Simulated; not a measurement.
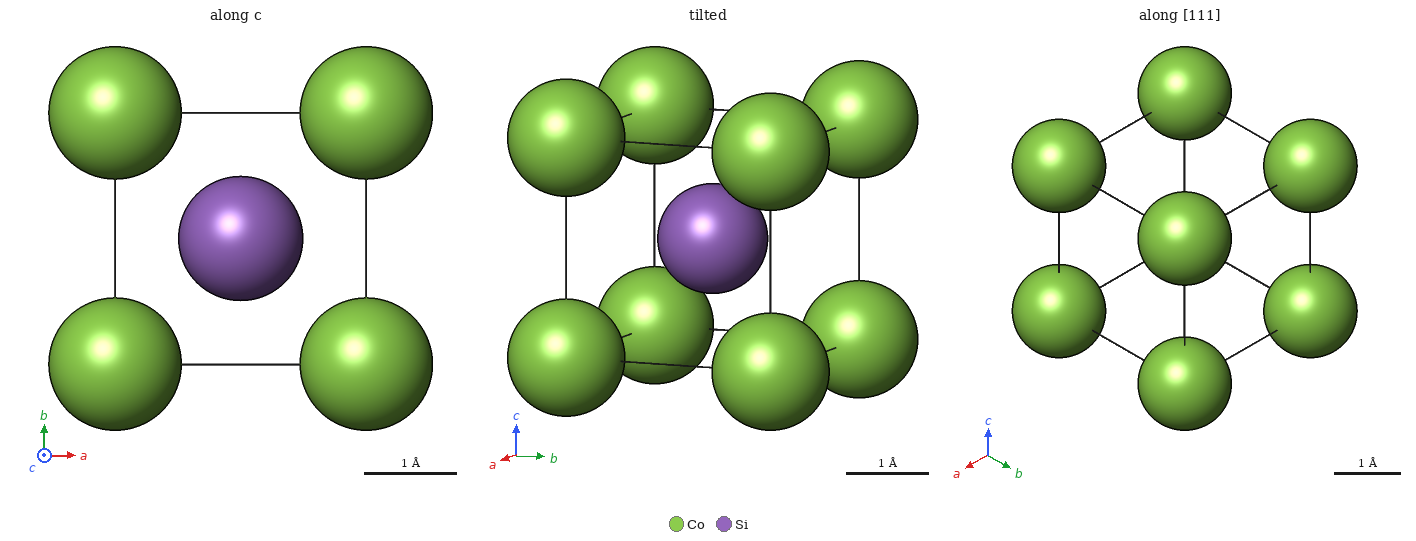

This spheres-only model is shown along the c axis, slightly off an axis and along [111]. The parallelepiped is the conventional unit cell. Cell: a = 2.734 Å, b = 2.734 Å, c = 2.734 Å, α = 90.00°, β = 90.00°, γ = 90.00°.

Caption:

The structure is one of CoSi. Its lattice is primitive cubic, its space group Pm-3m (No. 221). The arrangement is known as caesium chloride (CsCl, B2) type. In the cell are 1 Co, 1 Si, which makes 1 formula unit. Co bonds to eight Si in a cubic arrangement at about 2.4 Å. The neighbours of Si are eight Co in a cubic arrangement at about 2.4 Å. Some metal-metal contacts may not be counted.

Provenance: a structure listed in the Materials Project. The cell was then strained or its atoms displaced on purpose. It went into a calculation with the program.

At this level of theory the cell isn't at rest (compressed, at 13 GPa), so its distances can differ from those at equilibrium, the more so the softer the solid.

The run behind this (2 atoms in its input) took 51 s of wall time on one thread of Arm Neoverse V2, with a peak memory of 0.62 GiB. The host was shared, so the time is rough. The program was a development build.
